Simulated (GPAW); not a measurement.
# V (P-1) in GPAW: a series of runs

The runs below take V through single point, with PBEsol, PBE.

All numbers are computed with GPAW 26.7.0; they aren't measurements. Logs are shortened: lines on timing, memory, paths and dates and some standing lists are left out, and cuts for length are marked. The log counts tension as positive stress, the text compression.

**1. The cell of the first run**

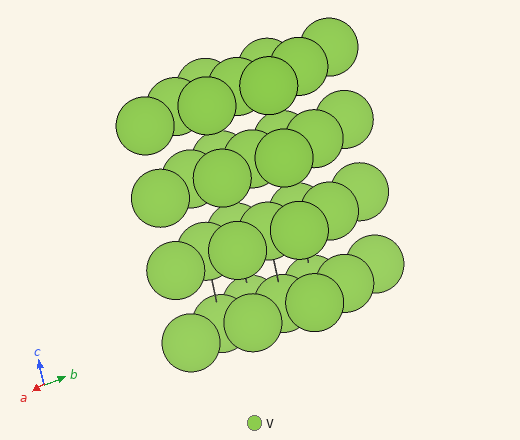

The structure, seen slightly off an axis (vanadium green).

This isn't the form of V at room conditions, which is bcc.

**2. Single point, PBEsol, collinear spin, ferromagnetic start (cell sheared at random, sigma 0.06, atoms nudged by 0.01 Å)**

Contents of run.py:

```python
from ase.dft.bandgap import bandgap
from ase.io import read, write
from ase.units import GPa
from gpaw import GPAW, PW, setup_paths

setup_paths.insert(0, '.')

atoms = read('V.xyz')
atoms.set_initial_magnetic_moments([3.0])

calc = GPAW(mode=PW(450),
            xc='PBEsol',
            kpts={'size': (9, 10, 10), 'gamma': True},
            occupations={'name': 'fermi-dirac', 'width': 0.05},
            nbands=15,
            maxiter=120,
            txt='gpaw.txt')
atoms.calc = calc
energy = atoms.get_potential_energy()
forces = atoms.get_forces()
stress = atoms.get_stress()
calc.write('gs.gpw')
write('result.traj', atoms)
print(f'Energy: {energy:.6f} eV')
print('Forces (eV/A):')
print(forces.round(4))
print('Stress (GPa):', (stress / GPa).round(3))
print('Moments:', calc.get_magnetic_moments().round(3))
print('Fermi level:', round(calc.get_fermi_level(), 4), 'eV')
print(f'Gap: {bandgap(calc)[0]:.4f} eV, direct: {bandgap(calc, direct=True)[0]:.4f} eV')
```

Contents of V.xyz:

```xyz
1
Lattice="-0.0756486300 2.0481251500 1.8548618400 1.9021292400 0.0263380700 1.7528751400 1.8823854000 1.9263946100 0.0460819200" Properties=species:S:1:pos:R:3 pbc="T T T"
V      0.0000000000      0.0000000000      0.0000000000
```

Potentials or basis: PAW data sets generated in the run's folder for this functional, pw.

Launch:

```console
gpaw-setup -f PBEsol V
OMP_NUM_THREADS=1 python run.py
```

gpaw.txt:

```text
__  _  _
 | _ |_)|_||  |
 |__||  | ||/\| - 26.7.0

Input parameters:
  mode=PW(ecut=450.00000000000006),
  kpts=MonkhorstPack(size=(9, 10, 10), gamma=True),
  maxiter=120,
  nbands=15,
  occupations=Occupations(name='fermi-dirac', width=0.05),
  xc=XC(name='PBEsol')

Diagonalizing LCAO Hamiltonian
Converting LCAO to pw mode

       V

Atoms  # Å, Bohr magnetons
|   | symbol |        x |        y |        z |    initial magnetic moments |
|---|--------|----------|----------|----------|-----------------------------|
| 0 |      V | 0.000000 | 0.000000 | 0.000000 | ( 0.0000,  0.0000,  3.0000) |

Unit cell  # Å
| periodic |         x |        y |        z |  lengths |    angles |
|----------|-----------|----------|----------|----------|-----------|
|      yes | -0.075649 | 2.048125 | 1.854862 | 2.764245 | 57.811030 |
|      yes |  1.902129 | 0.026338 | 1.752875 | 2.586766 | 58.518980 |
|      yes |  1.882385 | 1.926395 | 0.046082 | 2.693788 | 63.760495 |

Number of symmetries: 2
Symmetry operations  # r_c * U_cc + t_c -> r_c
|   | kind |            matrix            |
|---|------|------------------------------|
| 0 |  E   |  1, 0, 0,  0, 1, 0,  0, 0, 1 |
| 1 |  i   | -1, 0, 0,  0,-1, 0,  0, 0,-1 |

BZ-sampling:
  Number of BZ points: 900
  Number of IBZ points: 452

  Monkhorst-Pack size: [9, 10, 10]
  Monkhorst-Pack shift: [0.0, 0.05, 0.05]

K-points  # in reciprocal-cell coordinates
|     |                                coordinates |     weight |
|-----|--------------------------------------------|------------|
|   0 | (  0.00000000,   0.00000000,   0.00000000) | 0.00111111 |
|   1 | (  0.00000000,   0.00000000,   0.10000000) | 0.00222222 |
|   2 | (  0.00000000,   0.00000000,   0.20000000) | 0.00222222 |
|   3 | (  0.00000000,   0.00000000,   0.30000000) | 0.00222222 |
|   4 | (  0.00000000,   0.00000000,   0.40000000) | 0.00222222 |
|   5 | (  0.00000000,   0.00000000,   0.50000000) | 0.00111111 |
|   6 | (  0.00000000,   0.10000000,  -0.40000000) | 0.00222222 |
|   7 | (  0.00000000,   0.10000000,  -0.30000000) | 0.00222222 |
|   8 | (  0.00000000,   0.10000000,  -0.20000000) | 0.00222222 |
|   9 | (  0.00000000,   0.10000000,  -0.10000000) | 0.00222222 |
| ... |                                            |            |
| 451 | (  0.44444444,   0.50000000,   0.50000000) | 0.00222222 |

Plane wave coefficients: 305
Cutoff: 450.00000000000006 eV

Spin-components: 2 (collinear spins)
Bands:           15
Projectors:      6
Spin-degeneracy: 1
Datatype:        complex128

Parallelization:
  kpt:    1
  domain: 1
  band:   1

Density:
  Valence electrons: 13.0
  Components: 2
  Grid points: [14 14 14]
  Charge: 0.0  # |e|

Potential:
  Grid points: [14 14 14]

species:
  V:
    name:    Vanadium
    Z:       23.0
    valence: 13
    core:    10
    charge:  0.0  # [|e|]
    compensation charges:
      type: gauss
      rc: 0.37  # [Å]
      lmax: 2
    cutoffs:
      filter: 2.14  # [Å]
      core: 0.96  # [Å]
    projectors
    | kind |    occ | energy [eV] | rcut [Å] |
    |------|--------|-------------|----------|
    |   3s |  2.000 |     -70.022 |    1.254 |
    |   4s |  2.000 |      -4.715 |    1.254 |
    |   3p |  6.000 |     -43.949 |    1.281 |
    |   4p |  0.000 |      -1.426 |    1.281 |
    |   3d |  3.000 |      -5.183 |    1.169 |
    |    d |        |      22.028 |    1.169 |

    Using partial waves for V as LCAO basis

Reference energy: -25792.738541  # eV

eigensolver:
  PPCG
  Converge bands: occupied
  niter=2

density mixing:
  MSR1-Mixer
  Pratt-step length: 0.05
  Maximum mixing coefficient: 0.75
  Old densities: 10
  SVD Regularization: 0.005
  Good broyden scale: 1.0
  Trust region scale: 1.0
  Backstep threshold: 4.0
  History deletion threshold: 6.0
  Fourier metric: weight=20.0, sigma=0.015

occupation numbers:
  Fermi-Dirac:
    width: 0.0500  # eV

poisson solver:
  ecut: 3600.0000000000005  # eV

xc functional:
  name: PBEsol with 2 nearest neighbor stencil

convergence criteria:
- Maximum [total energy] change in last 3 cyles: 0.0005 eV / valence electron
- Maximum integral of absolute [dens]ity change: 0.0001 electrons / valence electron
- Maximum integral of absolute [eigenst]ate change: 4e-08 eV^2 / valence electron
maximum number of iterations: 120

SCF iterations
|iter     | |      energy | eigst |  dens |  magmom |
|---------|-|-------------|-------|-------|---------|
|iter:   1| |   -8.315064 | +0.21 |       |  +3.0100|
|iter:   2| |   -8.302683 | -2.65 | -0.75 |  +2.9291|
|iter:   3| |   -8.679711 | -2.17 | -0.78 |  +1.7463|
|iter:   4| |   -8.873837 | -3.17 | -1.15 |  +0.9010|
|iter:   5| |   -8.918951 | -3.73 | -1.49 |  +0.3452|
|iter:   6| |   -8.931767 | -3.45 | -1.96 |  +0.0628|
|iter:   7| |   -8.932824 | -4.41 | -2.48 |  +0.0437|
|iter:   8| |   -8.933192c| -4.65 | -2.85 |  +0.0077|
|iter:   9| |   -8.933224c| -5.65 | -3.42 |  +0.0023|
|iter:  10| |   -8.933227c| -6.48 | -3.88 |  +0.0001|
|iter:  11| |   -8.933227c| -7.63c| -4.43c|  -0.0003|

Converged in 11 steps
Energy contributions relative to reference atoms: (reference = -25792.738541)

Energy contributions:
  Kinetic:          -3.208821
  Coulomb:           2.539777
  Zero:              0.144190
  External:          0.000000
  Xc:               -8.402160
  Entropy:          -0.012427
  Spinorbit:         0.000000
  ----------------------------
  Free energy:      -8.939441
  Extrapolated:     -8.933227

dipole moment: (-9.006086, -9.715117, -8.872417)  # |e|*Ang

Total magnetic moment: (0.000000, 0.000000, -0.000263)

Local magnetic moments
|        x |        y |         z |
|----------|----------|-----------|
| 0.000000 | 0.000000 | -0.000171 |  # V    0

Fermi level: 9.539
Eigenvalues  # (at kpt = [0.000, 0.000, 0.000])
| band index |      eig [eV] | occ [0-1] |      eig [eV] | occ [0-1] |
|------------|---------------|-----------|---------------|-----------|
|          0 |       -54.172 |     1.000 |       -54.172 |     1.000 |
|          1 |       -27.715 |     1.000 |       -27.715 |     1.000 |
|          2 |       -27.580 |     1.000 |       -27.580 |     1.000 |
|          3 |       -27.497 |     1.000 |       -27.497 |     1.000 |
|          4 |         2.744 |     1.000 |         2.744 |     1.000 |
|          5 |         9.139 |     1.000 |         9.139 |     1.000 |
|          6 |         9.735 |     0.019 |         9.735 |     0.019 |
|          7 |        10.516 |     0.000 |        10.515 |     0.000 |
|          8 |        11.217 |     0.000 |        11.216 |     0.000 |
|          9 |        12.020 |     0.000 |        12.020 |     0.000 |
|         10 |        27.509 |     0.000 |        27.509 |     0.000 |
|         11 |        31.114 |     0.000 |        31.113 |     0.000 |
|         12 |        32.982 |     0.000 |        32.982 |     0.000 |
|         13 |        35.325 |     0.000 |        35.325 |     0.000 |
|         14 |        35.817 |     0.000 |        35.816 |     0.000 |

No gap
No difference between direct/indirect transitions

Forces  # eV/Ang
|       x |       y |       z |
|---------|---------|---------|
| 0.00000 | 0.00000 | 0.00000 |  # V    0

Stress tensor  # eV/Ang^3
|         x |         y |         z |
|-----------|-----------|-----------|
| -0.006017 | -0.006859 | -0.003566 |
| -0.006859 | -0.027835 |  0.011891 |
| -0.003566 |  0.011891 |  0.086214 |

# Writing to gs.gpw (mode='')
```

It took 5.7 min on 1 thread of AMD EPYC, shared host; peak memory 0.22 GiB.

What came out:

| Property | Result |
| --- | --- |
| Free energy | -8.9394 eV |
| Pressure | -2.8 GPa |
| Band gap on the k mesh | none (metal or under the smearing width) |
| Net moment | 0.00 μB per cell |

Levels at points of the mesh, in eV from the Fermi level:
Spin up:
| k point | band 2 | band 3 | band 4 | band 5 | band 6 | band 7 | band 8 | band 9 | band 10 | band 11 |
| --- | --- | --- | --- | --- | --- | --- | --- | --- | --- | --- |
| (0.00, 0.00, 0.00) | -37.25 | -37.12 | -37.04 | -6.79 | -0.40 | 0.20 | 0.98 | 1.68 | 2.48 | 17.97 |
| (0.00, 0.00, 0.50) | -38.07 | -37.39 | -37.22 | -3.28 | -0.70 | 0.76 | 1.51 | 3.16 | 3.65 | 10.04 |
| (0.00, 0.50, 0.00) | -38.07 | -37.35 | -37.25 | -3.26 | -0.17 | 0.36 | 1.35 | 2.73 | 3.81 | 9.90 |
| (0.00, 0.50, 0.50) | -37.99 | -37.56 | -37.26 | -3.46 | -2.47 | 3.06 | 3.19 | 3.40 | 3.93 | 11.78 |
Spin down:
| k point | band 3 | band 4 | band 5 | band 6 | band 7 | band 8 | band 9 | band 10 |
| --- | --- | --- | --- | --- | --- | --- | --- | --- |
| (0.00, 0.00, 0.00) | -37.12 | -37.04 | -6.79 | -0.40 | 0.20 | 0.98 | 1.68 | 2.48 |
| (0.00, 0.00, 0.50) | -37.39 | -37.22 | -3.28 | -0.70 | 0.76 | 1.51 | 3.16 | 3.65 |
| (0.00, 0.50, 0.00) | -37.35 | -37.25 | -3.26 | -0.17 | 0.36 | 1.35 | 2.73 | 3.81 |
| (0.00, 0.50, 0.50) | -37.56 | -37.26 | -3.46 | -2.47 | 3.06 | 3.19 | 3.40 | 3.93 |

Caveat: the cutoff is short for stress and forces, so pressures can be off by a GPa or more.

**3. Single point, PBE, collinear spin, ferromagnetic start (cell sheared at random, sigma 0.06, atoms nudged by 0.01 Å)**

run.py: that of step 2 with these lines changed.

```diff
@@ -1,13 +1,17 @@
+from ase import Atoms
 from ase.dft.bandgap import bandgap
-from ase.io import read, write
+from ase.io import write
 from ase.units import GPa
-from gpaw import GPAW, PW, setup_paths
+from gpaw import GPAW, PW
 
-setup_paths.insert(0, '.')
-
-atoms = read('V.xyz')
+atoms = Atoms(['V'],
+              cell=[[-0.07564863, 2.04812515, 1.85486184],
+                    [1.90212924, 0.02633807, 1.75287514],
+                    [1.8823854, 1.92639461, 0.04608192]],
+              scaled_positions=[[0.0, 0.0, 0.0]],
+              pbc=True)
 atoms.set_initial_magnetic_moments([3.0])
 
-calc = GPAW(mode=PW(450),
-            xc='PBEsol',
+calc = GPAW(mode=PW(400),
+            xc='PBE',
             kpts={'size': (9, 10, 10), 'gamma': True},
```

Potentials or basis: GPAW PAW data sets (gpaw-data 1.2.1), pw.

Launch:

```console
OMP_NUM_THREADS=1 python run.py
```

Run time: 80 s. Hardware: 1 thread of Arm Neoverse V2, shared host; peak memory 0.2 GiB.

The run converged, but some of its settings lie outside the range that counts as converged, so its numbers aren't taken as properties of the crystal.

Results:

| Item | Value |
| --- | --- |
| Free energy | -8.3099 eV |
| Pressure | 3.3 GPa |
| Band gap on the k mesh | none (metal or under the smearing width) |
| Net moment | 0.00 μB per cell |

Caveat: the cutoff is short for stress and forces, so pressures can be off by a GPa or more.
